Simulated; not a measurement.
ZnNi₃C

```cif
data_structure
_symmetry_space_group_name_H-M 'P 1'
_symmetry_Int_Tables_number 1
_cell_length_a 3.7663
_cell_length_b 3.7663
_cell_length_c 3.7663
_cell_angle_alpha 90.000
_cell_angle_beta 90.000
_cell_angle_gamma 90.000
_cell_volume 53.42
loop_
_atom_site_label
_atom_site_type_symbol
_atom_site_fract_x
_atom_site_fract_y
_atom_site_fract_z
_atom_site_occupancy
Zn1 Zn 0.00000 0.00000 0.00000 1
Ni1 Ni 0.50000 0.00000 0.50000 1
Ni2 Ni 0.50000 0.50000 0.00000 1
Ni3 Ni 0.00000 0.50000 0.50000 1
C1 C 0.50000 0.50000 0.50000 1
```

Space group Pm-3m; a structure from a database of computed crystals, not necessarily the ambient phase.

Method: Kohn-Sham DFT of a periodic cell, PBE, built-in PAW.

Core electrons are frozen (PAW), and the valence fields are smoothed inside the atomic spheres.

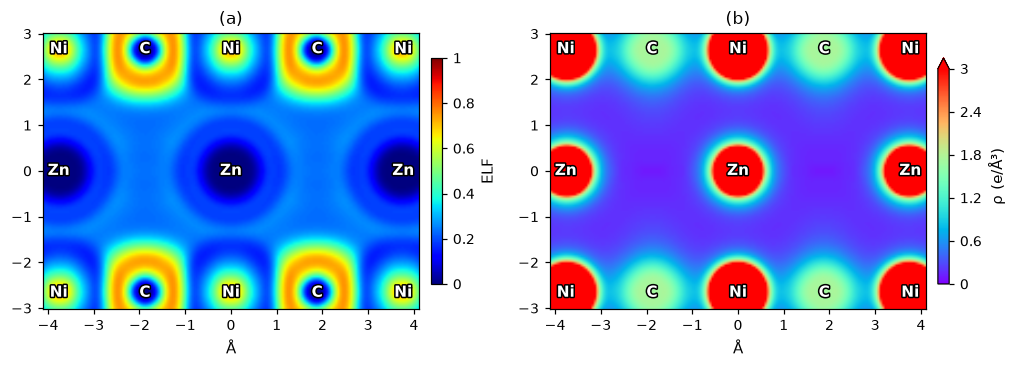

Figure 1. (a) ELF; (b) valence charge density (pseudo) on the (101̄) plane of the conventional cell.

Interpret the plot.

Answer. Atoms in the plane: Zn, Ni and C. Ni–C (1.88 Å): ρ at the midpoint is about 0.84 e/Å³; the ELF peaks at about 0.75 in the valence shell of C, 0.6 Å from its nucleus, and is about 0.35 at the midpoint. Zn–Ni (2.66 Å): ρ is about 0.23 e/Å³ halfway; the ELF is about 0.25 at the midpoint: no localised pair shows between them. Between the atoms the lowest density in this plane is 0.1 e/Å³. The features right at Ni lie inside the PAW spheres, where the map follows smoothed inner orbitals and isn't to be read closely.

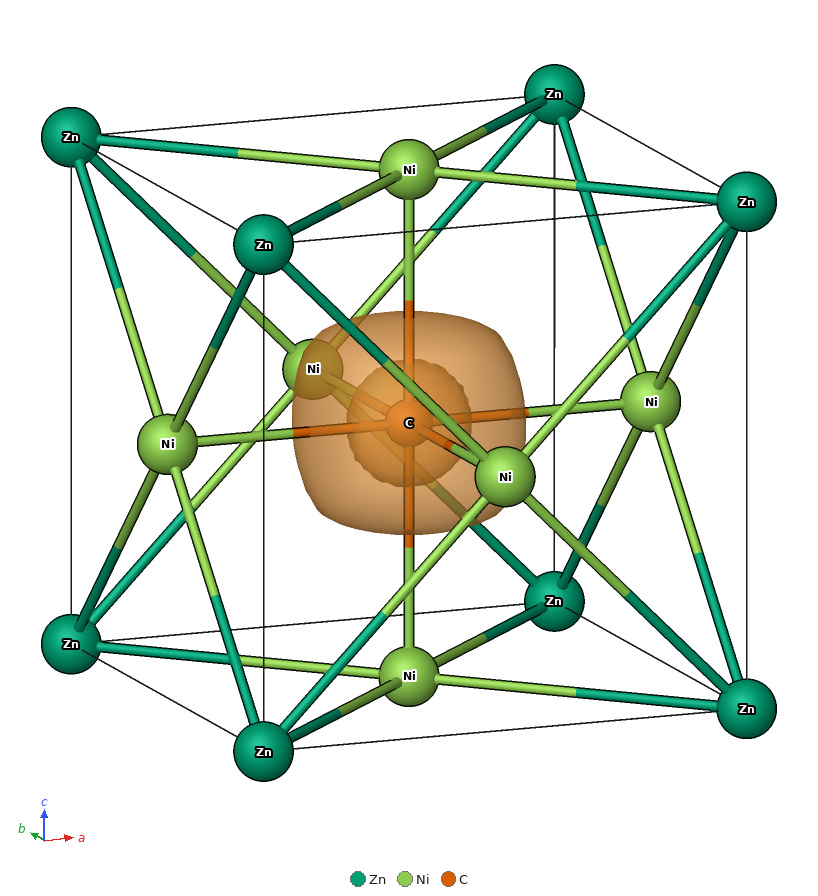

Figure 2. Isosurface of the electron localisation function at 0.6 (orange), seen slightly off an axis. Core shells and regions of very low density are left out. Sticks mark near contacts.

Identify the bonds, lone pairs and shells in this picture.

Answer. At this value the surface marks out one region wrapped around C (its valence shell), counted in one cell of 5 atoms. Any copies at cell faces, edges or corners count once.

Does the calculation make it a metal, or give it a gap?

Answer. It has no gap at the Fermi level in this calculation.

Time and hardware: the PBE single point behind this (5 atoms in its input) took 0.67 s of wall time on 2 threads of AMD EPYC 9R45 (Zen 5), with a peak memory of 0.4 GiB. The command was `dft run input.yaml --threads 2 --pin off --max-ram 5632MiB --backend cpu --events-out ev --progress --plain --runs-dir out`. The host was shared with other jobs. The program was a development build.
